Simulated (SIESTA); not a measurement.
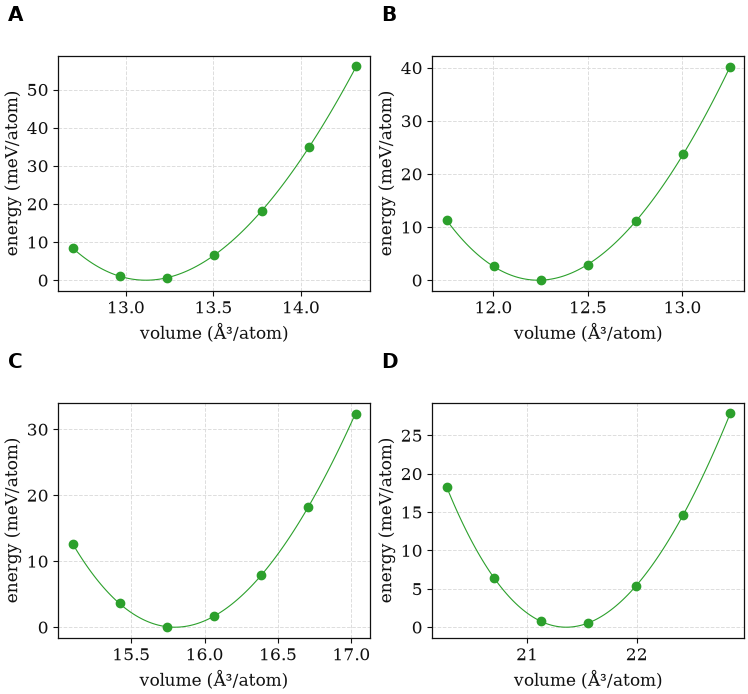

Each panel shows the energy against volume for one of these solids: Cu₃Pd, P4/mmm (No. 123); TiAl, Pm-3m (No. 221); ZrS₃, P2_1/m (No. 11); ZrSiO, P4/nmm (No. 129).

Calculation (SIESTA 5.4.2): DFT in numerical atomic orbitals with pseudopotentials, no spin polarisation; energies at scaled volumes of the given cell, shape and fractions fixed, counted from the fit's minimum, third-order Birch-Murnaghan fit. Level: PBEsol.

Q: Match the panels to the solids.

A: A is ZrSiO (energy from 0.67 meV/atom to 56.09 meV/atom, V0 13.11 Å³/atom, B0 191 GPa); B is Cu₃Pd (energy from 0.02 meV/atom to 40.19 meV/atom, V0 12.24 Å³/atom, B0 176 GPa); C is TiAl (energy from 0.05 meV/atom to 32.40 meV/atom, V0 15.8 Å³/atom, B0 122 GPa); D is ZrS₃ (energy from 0.56 meV/atom to 27.85 meV/atom, V0 21.36 Å³/atom, B0 95.9 GPa).

For Cu₃Pd, limits of the calculation: mulliken charges of long orbitals; short basis over semicore shells; shape and atomic fractions are frozen while scaling, which makes layered, chain and framework solids too stiff.

For TiAl, limits of the calculation: mulliken charges of long orbitals.

For ZrS₃, limits of the calculation: mulliken charges of long orbitals; shape and atomic fractions are frozen while scaling, which makes layered, chain and framework solids too stiff.

For ZrSiO, limits of the calculation: mulliken charges of long orbitals; shape and atomic fractions are frozen while scaling, which makes layered, chain and framework solids too stiff.

Cost: 4 timed runs behind this (PBEsol equation of state; inputs of 2 to 8 atoms) took 11 to 25 min of wall time each, on one thread of various Arm Neoverse and Intel Xeon processors. The hosts were shared, so the times are rough.
